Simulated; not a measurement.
Consider SnO2.

Input file:

```
crystal:
  lattice:
    - [-2.0263479899, 2.0263479899, 5.1777707813]
    - [2.0263479899, -2.0263479899, 5.1777707813]
    - [2.0263479899, 2.0263479899, -5.1777707813]
  atoms:
    - { symbol: Sn, position: [0.0, 0.0, 0.0] }
    - { symbol: Sn, position: [0.75, 0.25, 0.5] }
    - { symbol: O, position: [0.9525785384, 0.4525785384, 0.5] }
    - { symbol: O, position: [0.2025785384, 0.2025785384, 0.0] }
    - { symbol: O, position: [0.5474214616, 0.0474214616, 0.5] }
    - { symbol: O, position: [0.7974214616, 0.7974214616, 0.0] }
basis:
  ecutwfc: 420
kpoints:
  mp_grid: { grid: [10, 10, 10] }
hamiltonian:
  xc: pbe
scf:
  occupations: { method: gaussian, width: 0.02 }
output:
  forces: true
  stress: true
  eigenvalues: true
  write_density: true
  write_potential: true
  elf: true
  volumetric_format: npy
relax:
  adjacent_minimum: "off"
  f_tol: 0.01
  max_steps: 60
  cell: { stress_tol: 0.1 }
```

Run with:

```sh
dft run input.yaml --threads 1 --pin off --max-ram 2560MiB --backend cpu --events-out ev --progress --plain --runs-dir out
```

Below, planes, directions and counts refer to the conventional cell (a = 4.05 Å, b = 4.05 Å, c = 10.36 Å, α = 90.00°, β = 90.00°, γ = 90.00°).

The fields are those of the relaxed geometry.

Space group I4₁/amd; a cell that goes back to a database of computed crystals (as listed there, or changed since), not necessarily the ambient phase.

All numbers below come from an electronic-structure code, DFT PBE, scalar-relativistic, plane waves, PAW.

What will maps of the valence pseudo-density and electron localisation function show?

Answer. Sn–O (2.10 Å): ρ at the midpoint is about 0.63 e/Å³; the ELF peaks at about 0.80 in the valence shell of O, 0.6 Å from its nucleus, and is about 0.25 at the midpoint: no shared electron pair shows on this line.

Metal or insulator at this level of theory?

Answer. It is gapped, with a Kohn–Sham gap of 1.3 eV on the k-point mesh (the band edges may lie off the mesh, which would make the gap smaller).

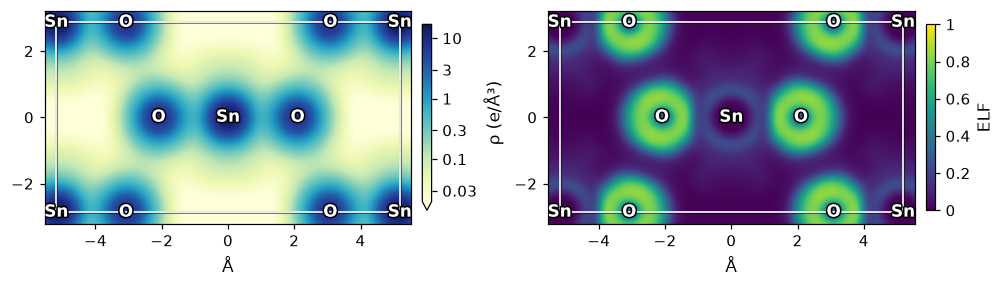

Computed valence pseudo-density and electron localisation function on the (110) plane of the conventional cell, in this order. 

The density is the valence pseudo-density of a PAW calculation; it isn't the true density close to the nuclei.

Cost: a run of the PBE cell relaxation behind this (6 atoms in its input) took 48 s (wall time) on one thread of Arm Neoverse V2, with a peak memory of 0.51 GiB. The host was shared with other jobs. The program was a development build.
